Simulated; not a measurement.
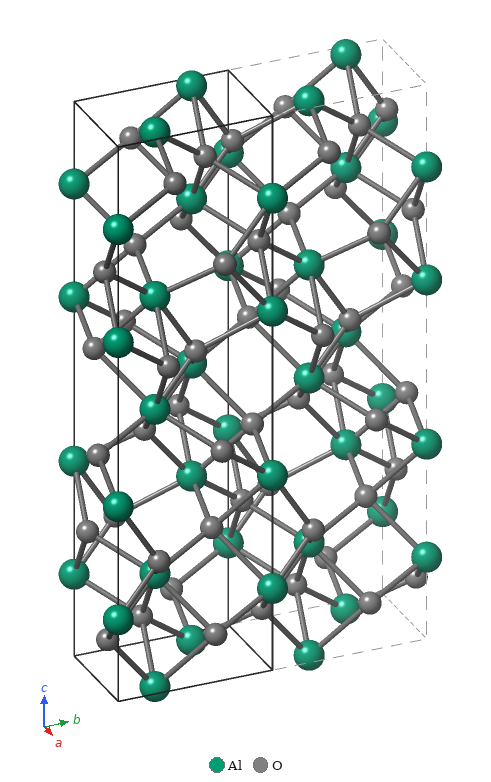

We look at a ball-and-stick model of the crystal slightly off an axis. The drawn cell (a repeat of the simulation cell) (solid box) is repeated to 1×2×1 cells.

A stick is drawn for Al–O up to 2.34 Å (cut-off distances).

The composition is Al₂O₃.

What lies around Al?

Answer. Six O. Not all metal-metal contacts are counted.

What is the coordination of O?

Answer. Four Al.

What is the topology of the bonding, in broad terms?

Answer. The bonds build a three-dimensional framework.

Provenance: a structure as deposited in the Crystallography Open Database. The cell was then strained or its atoms displaced on purpose. It was the input of a calculation with the program.

At this level of theory the run's own cell isn't at rest (compressed, at 4 GPa and force components up to 7.2 eV/Å), so its distances can differ from those at equilibrium, the more so the softer the solid.

The r2SCAN single point behind this (10 atoms in its input) needed 86 s (wall time) on 2 threads of Intel Xeon at 2.5 GHz (Skylake/Cascade Lake), with a peak memory of 0.75 GiB. The host was shared with other jobs. The program was a development build.
